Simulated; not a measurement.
The input:

```
crystal:
  lattice:
    - [2.45882792, 0.0, 0.0]
    - [0.6147192233, 3.8418048898, 0.0]
    - [0.0, 0.0, 25.9121866414]
  atoms:
    - { symbol: C, position: [0.718050856, 0.1280047339, 0.2894391008] }
    - { symbol: C, position: [0.2051619643, 0.1792175347, 0.3157635933] }
    - { symbol: C, position: [0.1796572662, 0.2816158682, 0.3683985619] }
    - { symbol: C, position: [0.6667683745, 0.332828669, 0.3947230545] }
    - { symbol: C, position: [0.6412636763, 0.4352270025, 0.4473580231] }
    - { symbol: C, position: [0.1283747847, 0.4864398033, 0.4736825157] }
    - { symbol: C, position: [0.1028700865, 0.5888381368, 0.5263174843] }
    - { symbol: C, position: [0.5899811948, 0.6400509376, 0.5526419769] }
    - { symbol: C, position: [0.5644764966, 0.7424492711, 0.6052769455] }
    - { symbol: C, position: [0.051587605, 0.7936620719, 0.6316014381] }
    - { symbol: C, position: [0.0260829068, 0.8960604054, 0.6842364067] }
    - { symbol: C, position: [0.5131940151, 0.9472732062, 0.7105608992] }
basis:
  ecutwfc: 420
kpoints:
  mp_grid: { grid: [11, 7, 1] }
hamiltonian:
  xc: pbesol
scf:
  occupations: { method: gaussian, width: 0.05 }
output:
  forces: true
  stress: true
  eigenvalues: true
  write_density: true
  write_potential: true
  elf: true
  volumetric_format: npy
efield:
  axis: 3
  dipole_correction: true
  ramp_width: 0.04
```

Run as:
```bash
dft run input.yaml --threads 1 --pin off --max-ram 2560MiB --backend cpu --events-out ev --progress --plain --runs-dir out
```

What does the potential across the slab give for the work function?

The work function is 6.67 eV, the same on both faces. The two vacuum levels agree, so the slab has no net dipole along its normal. The outermost atoms are 10.9 Å apart, which leaves 15.0 Å of vacuum in a cell 25.9 Å high.

The atoms aren't at rest in this cell (largest force 2.7 eV/Å), so the relaxed material can differ.

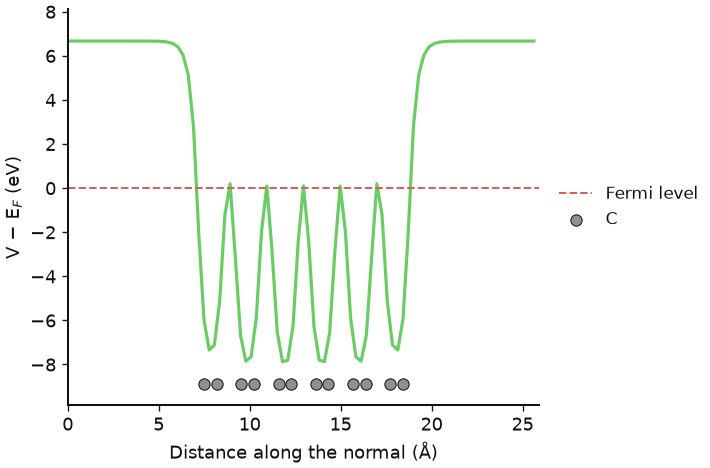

Plane-averaged electrostatic potential energy of an electron across the slab; circles at the bottom mark the heights of the atoms.

Cost: the PBEsol single point behind this (12 atoms in its input) took 44 s of wall time on one thread of Intel Xeon Platinum 8259CL (Skylake/Cascade Lake), with a peak memory of 0.6 GiB. The host was shared with other jobs. The program was a development build.
